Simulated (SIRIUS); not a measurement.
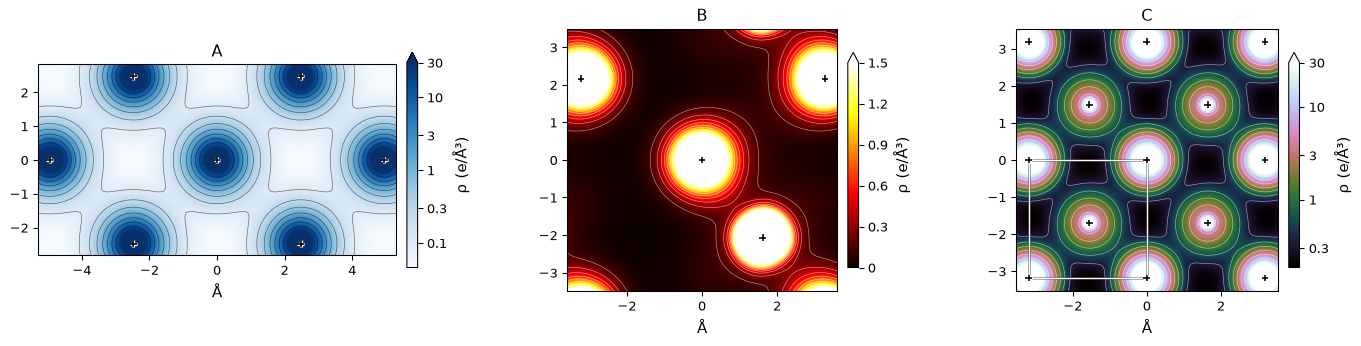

The electron density of 3 systems, each on a plane through atoms (crosses mark nuclei in the plane).

All numbers below come from Kohn-Sham DFT of a periodic cell, PBE, all-electron FP-LAPW in SIRIUS 7.12.0.

System 1: Pb, the (010) plane of the conventional cell. Space group Fm-3m.

System 2: HfN, the (011) plane of the conventional cell. Space group P1; not relaxed (largest force 1.4 eV/Å).

```xyz
2
Lattice="-2.2560 0.0000 -2.2560 -2.2560 2.2560 0.0000 0.0000 2.2560 -2.2560" Properties=species:S:1:pos:R:3 pbc="T T T"
Hf   -2.2606    2.2831   -4.4283
N    -2.2188    2.2570   -2.2793
```

System 3: TiBr$_{2}$, the (110) plane of the conventional cell. Space group P1; not relaxed (largest force 0.4 eV/Å).

### Which map belongs to which system?

Panel A is system 1, Pb: the plane holds Pb. Pb–Pb (3.50 Å): ρ at the midpoint is about 0.12 e/Å³. Panel B is system 3, TiBr$_{2}$: the plane holds Br and Ti. Ti–Br (2.63 Å): ρ at the midpoint is about 0.34 e/Å³, with its minimum of 0.28 e/Å³ about 1.1 Å from Ti. Panel C is system 2, HfN: the plane holds Hf and N. Hf–N (2.15 Å): ρ is about 0.63 e/Å³ halfway.

Wall-clock times: PBE band structure, 56 s; PBE single point (2 runs, 2 to 3 atoms), 10 to 18 min each. They ran on one thread of Arm Neoverse V1. The times give a sense of scale, and aren't a controlled comparison. The hosts were shared with other jobs, which can slow a run.
